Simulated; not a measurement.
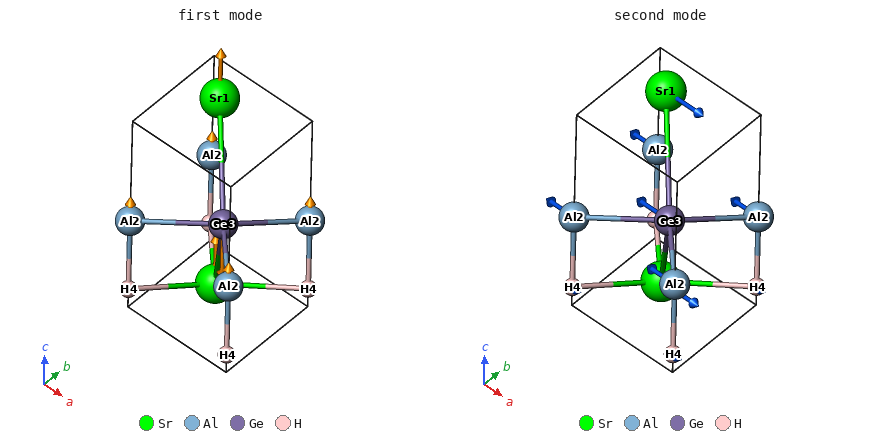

The system is SrAlGeH (P3m1, No. 156; 4 atoms in the cell); the picture shows the reference structure; its two panels give the patterns of the first and the second mode as arrows. The energy is mapped over two normal modes frozen in (zone-centre modes of the 4-atom cell of this scan). Coordinates scanned: (1) amplitude of mode 4 (125 cm⁻¹), largest displacement; (2) amplitude of mode 5 (136 cm⁻¹), largest displacement. Nothing is relaxed (the cell and all other modes fixed). The grid has 5 × 5 points; 15 points were computed and 10 follow by symmetry. Points are written as (first, second). Energies are in eV per cell, from the lowest grid point. These are results of an electronic-structure code, DFT LDA, scalar-relativistic, plane waves, PAW, not measurements. Settings: cutoff 520 eV, k-mesh 9×9×8 in the order of the run's cell vectors, gaussian smearing 0.05 eV, no spin polarisation.

Its coordinates:

```yaml
crystal:
  lattice:
    - [4.18991, 0.00000, 0.00000]
    - [-2.09495, 3.62857, 0.00000]
    - [0.00000, 0.00000, 4.75536]
  atoms:
    - { symbol: Sr, position: [0.33333, 0.66667, 0.00659] }
    - { symbol: Al, position: [0.00000, 0.00000, 0.46367] }
    - { symbol: Ge, position: [0.66667, 0.33333, 0.56260] }
    - { symbol: H, position: [0.00000, 0.00000, 0.09634] }
```

Range: amplitude of mode 4 (125 cm⁻¹), largest displacement from −0.291 to 0.291 Å; amplitude of mode 5 (136 cm⁻¹), largest displacement from −0.231 to 0.231 Å.

Q: What landscape does the calculation give?

A: The lowest grid point is at (0.000 Å, 0.000 Å). No other kind of well shows on this grid. The highest grid point, (−0.291 Å, −0.231 Å), lies 0.81 eV above the lowest.

| second ↓, first → | −0.291 | −0.145 | 0.000 | 0.145 | 0.291 |
| --- | --- | --- | --- | --- | --- |
| 0.231 | 0.81 | 0.43 | 0.30 | 0.37 | 0.61 |
| 0.116 | 0.46 | 0.17 | 0.08 | 0.14 | 0.35 |
| 0.000 | 0.34 | 0.08 | 0.00 | 0.07 | 0.27 |
| −0.116 | 0.46 | 0.17 | 0.08 | 0.14 | 0.35 |
| −0.231 | 0.81 | 0.43 | 0.30 | 0.37 | 0.61 |

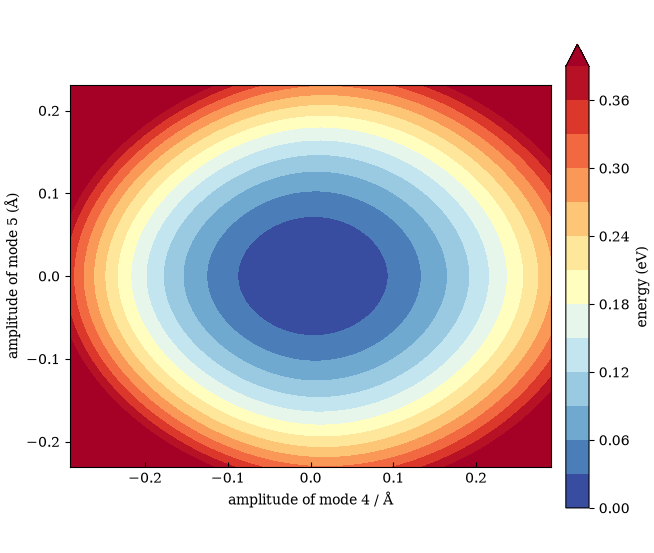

In the figure: filled contours, one colour for all values above the top of the scale. Between grid points the surface is interpolated.

Time for the 15 points that were run: 21 min on 1 thread of Arm Neoverse N1, with other jobs on the host.
